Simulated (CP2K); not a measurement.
**InAgTe2: single-point calculation**

System: InAgTe2 (I-42d, 8 atoms in the cell).
Method: DFT, PBE, Gaussian and plane waves, basis SZV-MOLOPT-SR-GTH, GTH potentials (CP2K 2026.2).

The structure derives from an entry of the Crystallography Open Database. The geometry comes from this level: r2SCAN (a point of a series of volumes). It belongs to a series of runs on one base structure; here: volume -12%.

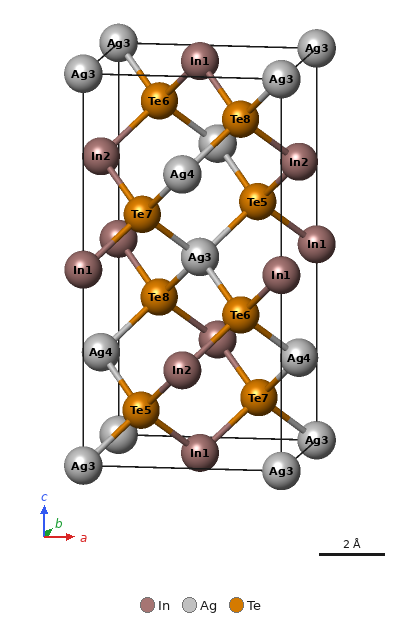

Fig. 1: The structure as given in the input (ball-and-stick view of the cell 2 times as large as that of the calculation, set on its symmetry axes, seen slightly off an axis; atoms are numbered from 1 in the order of the input). Near neighbours in the crystal (not all of them lie inside the picture): In has 4 Te at 2.70 Å; Ag has 4 Te at 2.68 Å; Te has 2 Ag at 2.68 Å and 2 In at 2.70 Å.

## Results in brief

| quantity | value |
| --- | --- |
| outcome | converged |
| space group (tolerance 0.01 Å) | I-42d (122) |
| free energy | −5966.0510 eV |
| pressure | 13.69 GPa |
| largest force (length of the vector) | 0.514 eV/Å |
| hardware | 2 threads of Arm Neoverse V1, 24 GiB of memory available, shared host |
| wall time | 17 s (CPU time 31 s) |
| peak memory | 0.56 GiB |

## Remarks

The cell is under a pressure of 13.7 GPa at this level, so it is not at its volume of zero pressure.

## Input file
```
&GLOBAL
 PROJECT run
 RUN_TYPE ENERGY_FORCE
 PRINT_LEVEL LOW
&END GLOBAL
&FORCE_EVAL
 METHOD QS
 STRESS_TENSOR ANALYTICAL
 &DFT
  BASIS_SET_FILE_NAME BASIS_MOLOPT
  POTENTIAL_FILE_NAME GTH_POTENTIALS
  &QS
   EXTRAPOLATION USE_GUESS
  &END QS
  &MGRID
   CUTOFF 350
   REL_CUTOFF 50
  &END MGRID
  &XC
   &XC_FUNCTIONAL PBE
   &END XC_FUNCTIONAL
  &END XC
  &KPOINTS
   SCHEME MONKHORST-PACK 5 5 5
   SYMMETRY F
   FULL_GRID F
  &END KPOINTS
  &SCF
   ADDED_MOS 14
   EPS_SCF 1e-6
   MAX_SCF 80
   &DIAGONALIZATION
   &END DIAGONALIZATION
   &MIXING
    METHOD BROYDEN_MIXING
    ALPHA 0.3
   &END MIXING
   &SMEAR
    METHOD FERMI_DIRAC
    ELECTRONIC_TEMPERATURE [K] 232
   &END SMEAR
   &PRINT
    &ITERATION_INFO
    &END ITERATION_INFO
   &END PRINT
  &END SCF
 &END DFT
 &SUBSYS
  &CELL
   A 7.57516983 0.00000000 0.00000000
   B 2.42846816 7.17535646 0.00000000
   C -5.00181899 -3.58767823 4.41515227
  &END CELL
  &COORD
   SCALED
   In 0.50000000 0.50000000 -0.00000000
   In 0.25000000 0.75000000 0.50000000
   Ag -0.00000000 0.00000000 -0.00000000
   Ag 0.75000000 0.25000000 0.50000000
   Te 0.37500000 0.37196300 0.49696300
   Te 0.62803700 0.12500000 1.00303700
   Te 0.87500000 0.87803700 0.50303700
   Te 0.12196300 0.62500000 -0.00303700
  &END COORD
  &KIND In
   BASIS_SET SZV-MOLOPT-SR-GTH
   POTENTIAL GTH-PBE
  &END KIND
  &KIND Ag
   BASIS_SET SZV-MOLOPT-SR-GTH
   POTENTIAL GTH-PBE
  &END KIND
  &KIND Te
   BASIS_SET SZV-MOLOPT-SR-GTH
   POTENTIAL GTH-PBE
  &END KIND
 &END SUBSYS
 &PRINT
  &STRESS_TENSOR
  &END STRESS_TENSOR
  &FORCES
  &END FORCES
 &END PRINT
&END FORCE_EVAL
```

Command:
```bash
cp2k.psmp -i run.inp
```

## What the program printed
```
f_4j99

 CP2K| version string:                                       CP2K version 2026.2
 CP2K|            -lib tblite libvori libbqb
 CP2K| Input file name                                                   run.inp

 GLOBAL| Force Environment number                                              1
 GLOBAL| Cholesky decomposition library                                ScaLAPACK
 GLOBAL| Direct generalized diagonalization requested                          F
 GLOBAL| Matrix multiplication library                                 ScaLAPACK

 GENERATE|  Preliminary Number of Bonds generated:                             0
 GENERATE|  Achieved consistency in connectivity generation.

 *******************************************************************************
 *******************************************************************************
 **                                                                           **
 **     #####                         ##              ##                      **
 **    ##   ##            ##          ##              ##                      **
 **   ##     ##                       ##            ######                    **
 **   ##     ##  ##   ##  ##   #####  ##  ##   ####   ##    #####    #####    **
 **   ##     ##  ##   ##  ##  ##      ## ##   ##      ##   ##   ##  ##   ##   **
 **   ##  ## ##  ##   ##  ##  ##      ####     ###    ##   ######   ######    **
 **    ##  ###   ##   ##  ##  ##      ## ##      ##   ##   ##       ##        **
 **     #######   #####   ##   #####  ##  ##  ####    ##    #####   ##        **
 **           ##                                                    ##        **
 **                                                                           **
 **                                                ... make the atoms dance   **
 **                                                                           **
 **                      J. Chem. Phys. 152, 194103 (2020)                    **
 **                                                                           **
 *******************************************************************************

 TOTAL NUMBERS AND MAXIMUM NUMBERS

  Total number of            - Atomic kinds:                                   3
                             - Atoms:                                          8
                             - Shell sets:                                     8
                             - Shells:                                        20
                             - Primitive Cartesian functions:                 42
                             - Cartesian basis functions:                     56
                             - Spherical basis functions:                     52

  Maximum angular momentum of- Orbital basis functions:                        2
                             - Local part of the GTH pseudopotential:          0
                             - Non-local part of the GTH pseudopotential:      4

 SCF PARAMETERS         Density guess:                                    ATOMIC
                        --------------------------------------------------------
                        max_scf:                                              80
                        max_scf_history:                                       0
                        max_diis:                                              4
                        --------------------------------------------------------
                        eps_scf:                                        1.00E-06
                        eps_scf_history:                                0.00E+00
                        eps_diis:                                       1.00E-01
                        eps_eigval:                                     1.00E-05
                        --------------------------------------------------------
                        level_shift [a.u.]:                             0.000000
                        added MOs                                        14    0
                        --------------------------------------------------------
                        Mixing method:                            BROYDEN_MIXING
                                                charge density mixing in g-space
                        --------------------------------------------------------
                        Smear method:                                FERMI_DIRAC
                        Electronic temperature [K]:                        232.0
                        Electronic temperature [a.u.]:                  7.35E-04
                        Accuracy threshold:                             1.00E-10
                        --------------------------------------------------------
                        No outer SCF

 Extrapolation method: initial_guess

 Number of electrons:                                                         72
 Number of occupied orbitals:                                                 36
 Number of molecular orbitals:                                                50

 Number of orbital functions:                                                 52
 Number of independent orbital functions:                                     52

 SCF WAVEFUNCTION OPTIMIZATION

  ------------------------------------------------------------------------------
     1 NoMix/Diag. 0.30E+00    0.9     0.99591000      -219.4861953028 -2.19E+02
     2 Broy./Diag. 0.30E+00    1.3     0.04767610      -220.1197158837 -6.34E-01
     3 Broy./Diag. 0.30E+00    1.3     0.09415660      -219.4980358463  6.22E-01
     4 Broy./Diag. 0.30E+00    1.3     0.01447006      -219.3274883992  1.71E-01
     5 Broy./Diag. 0.30E+00    1.3     0.00296525      -219.2472396665  8.02E-02
     6 Broy./Diag. 0.30E+00    1.3     0.00085275      -219.2455502664  1.69E-03
     7 Broy./Diag. 0.30E+00    1.3     0.00024423      -219.2484408995 -2.89E-03
     8 Broy./Diag. 0.30E+00    1.3     0.00006781      -219.2487099194 -2.69E-04
     9 Broy./Diag. 0.30E+00    1.3     0.00000379      -219.2484811510  2.29E-04
    10 Broy./Diag. 0.30E+00    1.3     0.00000969      -219.2483359401  1.45E-04
    11 Broy./Diag. 0.30E+00    1.3     0.00000021      -219.2483180841  1.79E-05

  *** SCF run converged in    11 steps ***

  Electronic density on regular grids:        -71.9999999446        0.0000000554
  Core density on regular grids:               71.9999999876       -0.0000000124
  Total charge density on r-space grids:        0.0000000430
  Total charge density g-space grids:           0.0000000430

  Overlap energy of the core charge distribution:               0.00000004942930
  Self energy of the core charge distribution:               -370.31487011732895
  Core Hamiltonian energy:                                    112.93468631476206
  Hartree energy:                                              72.27817283730505
  Exchange-correlation energy:                                -34.14630716820258
  Electronic entropic energy:                                  -0.00000000008518
  Fermi energy:                                                 0.20685196030406

  Total energy:                                              -219.24831808412031
  Total energy (extrapolated to T->0):                       -219.24831808407771

 ENERGY| Total FORCE_EVAL ( QS ) energy [hartree]           -219.248331938609766

 FORCES| Atomic forces [hartree/bohr]
 FORCES|   Atom     x               y               z               |f|
 FORCES|      1  7.18328114E-09  3.81184664E-08 -1.68625219E-07   1.73029135E-07
 FORCES|      2  9.19383182E-09  4.27368916E-08  1.74120926E-07   1.79524553E-07
 FORCES|      3  2.02820468E-07  6.85663678E-08 -2.29113851E-07   3.13577177E-07
 FORCES|      4  1.79762507E-07  5.14046122E-08  2.04623991E-07   2.77178590E-07
 FORCES|      5  4.12315803E-03 -5.74596377E-03 -7.07190997E-03   1.00014220E-02
 FORCES|      6  4.12053499E-03 -5.74742582E-03  7.07225020E-03   1.00014217E-02
 FORCES|      7 -4.12095902E-03  5.74758592E-03  7.07167670E-03   1.00012828E-02
 FORCES|      8 -4.12313482E-03  5.74560113E-03 -7.07201716E-03   1.00012799E-02
 FORCES| Sum    -1.85942086E-09 -1.72046405E-09 -1.92318259E-08
 FORCES| Total atomic force                                       1.93979528E-08

 STRESS| Analytical stress tensor [bar]
 STRESS|                        x                   y                   z
 STRESS|      x        1.36399512043E+05  -7.61514982774E+02  -1.42330209003E-01
 STRESS|      y       -7.61514982774E+02   1.36916271238E+05  -9.82200431182E-02
 STRESS|      z       -1.42330209003E-01  -9.82200431182E-02   1.37457587715E+05
 STRESS| 1/3 Trace                                             1.36924456999E+05
 STRESS| Determinant                                           2.56698370577E+15

 STRESS| Eigenvectors and eigenvalues of the analytical stress tensor [bar]
 STRESS|                        1                   2                   3
 STRESS| Eigenvalues   1.35853736733E+05   1.37457587732E+05   1.37462046532E+05
 STRESS|      x           0.812805556315      0.000314582159     -0.582535002091
 STRESS|      y           0.582535077057     -0.000623995482      0.812805323942
 STRESS|      z           0.000107805156      0.999999755834      0.000690442137
```

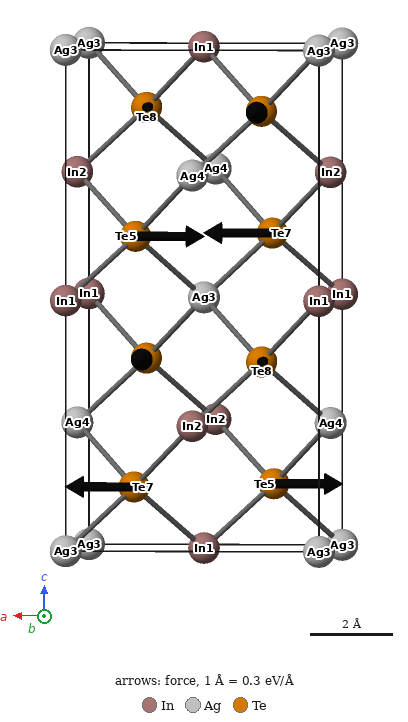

Fig. 2: Forces on the atoms as black arrows (ball-and-stick view of the cell 2 times as large as that of the calculation, set on its symmetry axes, seen at an oblique angle; atoms are numbered from 1 in the order of the input). The largest act on all 4 Te atoms (0.51 eV/Å). The geometry is not a stationary point of this energy.
